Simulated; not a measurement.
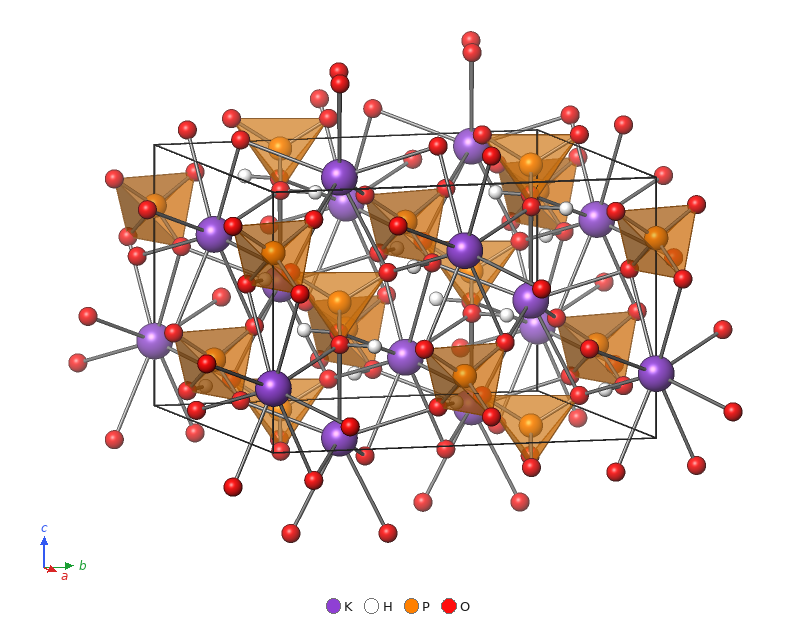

View slightly off an axis, drawn as a polyhedral model. The frame is the conventional unit cell; atoms at its boundary are shown with their periodic copies. Some atoms of the next cells are drawn as well.

KPH₂O₄, space group Fdd2 (No. 43), a = 10.518 Å, b = 10.598 Å, c = 6.945 Å, α = 90.00°, β = 90.00°, γ = 90.00°. The structure was taken from a structure listed in the Materials Project. Earlier steps of the study may have refined or changed the cell and positions. An electronic-structure calculation with the program was run on it.

This one geometry was computed with an electronic-structure code (DFT, plane waves, PAW) at four levels of theory: PBE, PBE0, HSE06 and r2SCAN. It was relaxed beforehand with r2SCAN.

Which level gives the highest pressure at this volume, and what does that say about its equilibrium volume?

Answer. Highest: PBE (4.1 GPa), which points to the largest equilibrium volume. Lowest, with the smallest volume: PBE0 (-0.1 GPa), HSE06 (0.0 GPa) and r2SCAN (0.0 GPa). Levels within 0.5 GPa of each other can't be told apart.

How does the band gap change with the level of theory?

Answer. PBE: a gap of 5.69 eV, direct; r2SCAN: a gap of 6.28 eV, direct; HSE06: a gap of 7.42 eV, indirect, though the smallest direct gap is only 3 meV larger; PBE0: a gap of 8.19 eV, indirect, though the smallest direct gap is only 4 meV larger.

Collect the results in a table.

Answer.
| level | cutoff (eV) | k-mesh of the run's cell | gap (eV) | pressure (GPa) |
| --- | --- | --- | --- | --- |
| PBE | 420 | 6×6×6 | 5.69 | 4.1 |
| PBE0 | 420 | 4×4×4 | 8.19 | -0.1 |
| HSE06 | 420 | 4×4×4 | 7.42 | 0.0 |
| r2SCAN | 500 | 6×6×6 | 6.28 | 0.0 |

Gaps are taken on the k-mesh, the band path or extra points of each run.

Wall time of the runs with 16 atoms in the input: r2SCAN single point, 31 s; PBE band structure, 39 s; HSE06 single point, 1.9 min; PBE0 single point, 2 min. They ran on one NVIDIA H100 GPU, with 2 threads of AMD EPYC 7R13 (Zen 3). Each time covers all that its run computed. The hosts were shared, and the program was a development build.
